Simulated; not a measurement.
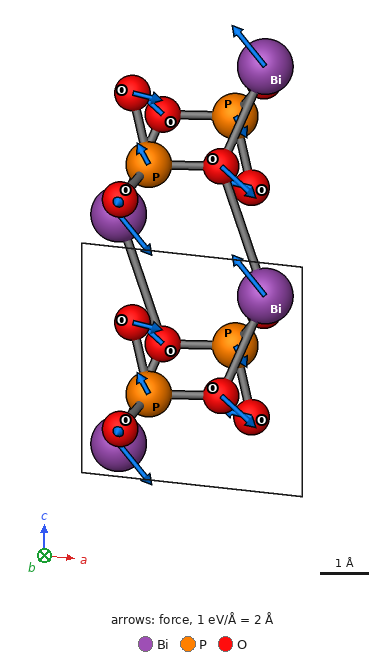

Starting geometry of a crystal of BiPO4 (set up in P2_1/m) with the computed forces as blue arrows. The picture is a ball-and-stick view of the cell of the calculation, repeated 1 × 1 × 2 with one cell outlined, seen along the b axis.

The calculation used DFT, PBE, plane-wave PAW, default files, scalar-relativistic. Settings: plane-wave cutoff 420 eV; k-point mesh 5 × 3 × 4; occupations fermi dirac; smearing width 0.02 eV; no spin polarisation; atoms relaxed in a fixed cell; force threshold 0.02 eV/Å; at most 60 steps.

> What follows when this structure is relaxed?

It isn't relaxed: the largest force vector, on Bi atoms, is 0.57 eV/Å. The final displacements follow the starting forces only in part (cosine between the two patterns 0.48). The largest moves, 0.15 Å, are those of O atoms. Largest moves by element: O 0.15 Å, P 0.08 Å, Bi 0.06 Å. The lattice vectors keep their values. Some distances before and after: Bi–O 2.910 → 2.749 Å, Bi–O 2.315 → 2.451 Å, Bi–O 2.148 → 2.251 Å, Bi–O 2.526 → 2.487 Å. Among the angles between lasting bonds that change: Bi–O–P 112.6° → 106.7°, Bi–O–P 132.8° → 130.4°, O–Bi–O 124.3° → 126.4°. The space group stays P2_1/m (No. 11). Over 4 accepted moves (5 points after the start) the energy falls by 7.2 meV per atom. The largest force component goes from 0.42 to 0.019 eV/Å. 1 step only repeated the SCF at the same geometry. Cost: 42 s on 1 thread of Intel(R) Xeon(R) Platinum 8488C (Sapphire Rapids) (shared host), peak memory 0.62 GiB.
